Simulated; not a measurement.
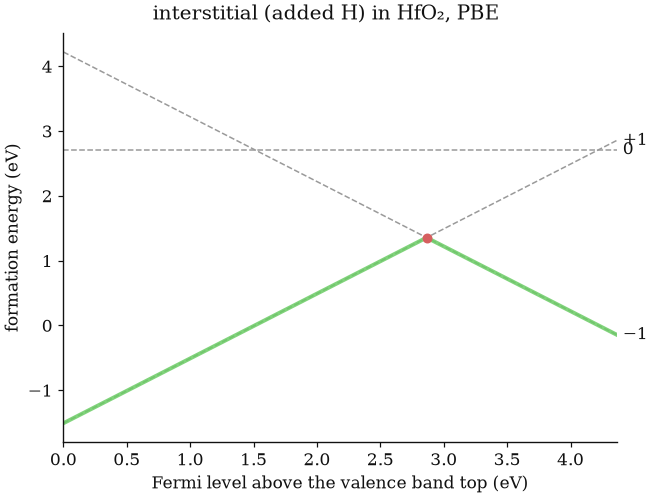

Computed with an electronic-structure code: charge states of a point defect in a periodic supercell, each relaxed, energies over the elements' standard states with the Fermi level at the host's valence band top, point-charge and potential alignment terms added, no band filling term, levels over that top; plane waves with PAW datasets; energies extrapolated to zero smearing. Level: PBE, allowed.

host atoms in supercell 24; wave cutoff 420 eV; k mesh 2×2×2; occupations Gaussian; smearing width 0.01 eV; k shift (0.5, 0.5, 0.5) (mesh steps); start displacement 0.06 Å; defect kind interstitial; removed element none; added element H; defect place (0, 0.375, 0.7083) (fraction of the host cell vector); host gap 4.364 eV; static dielectric xx yy zz (21.13, 26.96, 24.41).

Cell as given: a = 5.294 Å, b = 5.069 Å, c = 5.101 Å, α = 90.00°, β = 90.00°, γ = 90.00°; 12 atoms.

**Figure.** Formation energy of each charge state against the Fermi level for interstitial (added H) in HfO₂. The thick line follows the lowest charge state; the axis spans the host's computed gap.

The stable charge changes at 2.87 eV (+1/−1) above the valence band top. Of the charges run, the lowest is +1 at the valence band top, +1 at mid-gap and −1 at the conduction band bottom, 4.36 eV higher. Charge 0 is never the lowest although its neighbours on both sides are, a negative-U behaviour. With the Fermi level at mid-gap the formation energy is 0.7 eV against the elements' standard states.

Limits of the calculation: charged cell in a neutralising background; coarse k mesh; potential alignment in doubt; random start near the defect, other minima possible; small supercell.

Wall times: PBE single point (24 atoms), 8.6 s on 4 threads of Arm Neoverse V1; PBE relaxation (3 runs, 25 atoms), 45 s to 1.9 min each on 4 threads of Intel Xeon 6975P-C (Granite Rapids). Launch command: `dft run input.yaml --threads 4 --pin off --max-ram 10240MiB --backend cpu --events-out ev --progress --plain --runs-dir out`. This isn't a like-for-like benchmark. The machines were shared, so the times are rough. The program was a development build.
